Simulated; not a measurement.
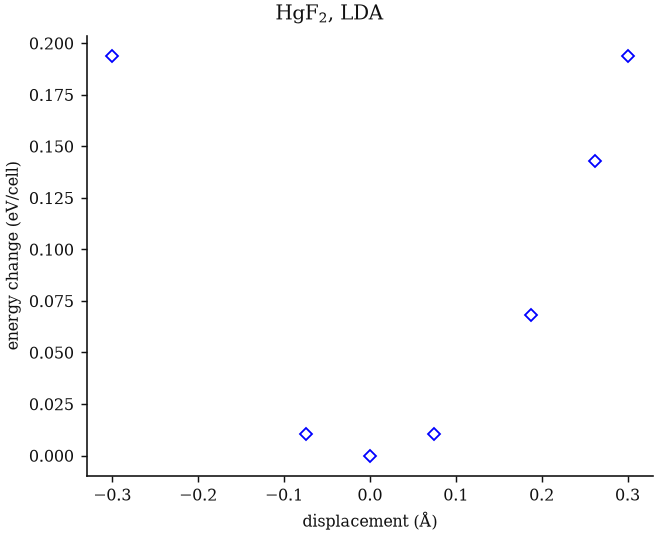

Plotted: energy change against displacement for HgF₂, space group Fm-3m (No. 225).

The given structure:
```
CELL_PARAMETERS angstrom
0.00000 2.77000 2.77000
2.77000 0.00000 2.77000
2.77000 2.77000 0.00000
ATOMIC_POSITIONS crystal
Hg 0.00000 0.00000 0.00000
F 0.25000 0.25000 0.25000
F 0.75000 0.75000 0.75000
```

Computed with an electronic-structure code: all atoms of one element of a crystal moved along a line, all else fixed, by plane-wave density functional theory with PAW datasets, free energies less that of the undisturbed cell; scalar-relativistic. Level: LDA, no spin polarisation.

wave cutoff 420 eV; k mesh 8×8×8; occupations Gaussian; smearing width 0.05 eV; k shift (0, 0, 0) (mesh steps); start as given; moved element Hg; direction (0, −0.7071, −0.7071) (Cartesian unit vector).

The points at displacement −0.225, −0.075, 0.15 and 0.3 follow from computed ones by symmetry.

The points at displacement −0.2250 Å, −0.1500 Å, 0.0375 Å, 0.1125 Å, 0.1500 Å and 0.2250 Å are left out of the plot. What values does the calculation give there?

```tsv
displacement (Å)	energy change (eV/cell)
-0.2250	0.1014
-0.1500	0.0426
0.0375	0.0026
0.1125	0.0235
0.1500	0.0426
0.2250	0.1014
```

Note: reference crystal is not relaxed.

Time and hardware: 7 of the runs behind this (LDA single point; inputs of 3 atoms) needed 2 to 6.8 s of wall time each (median 6.7 s), on one thread of Arm Neoverse V1. Launch command: `dft run input.yaml --threads 1 --pin off --max-ram 2560MiB --backend cpu --events-out ev --progress --plain --runs-dir out`. The hosts were shared, and the program was a development build.
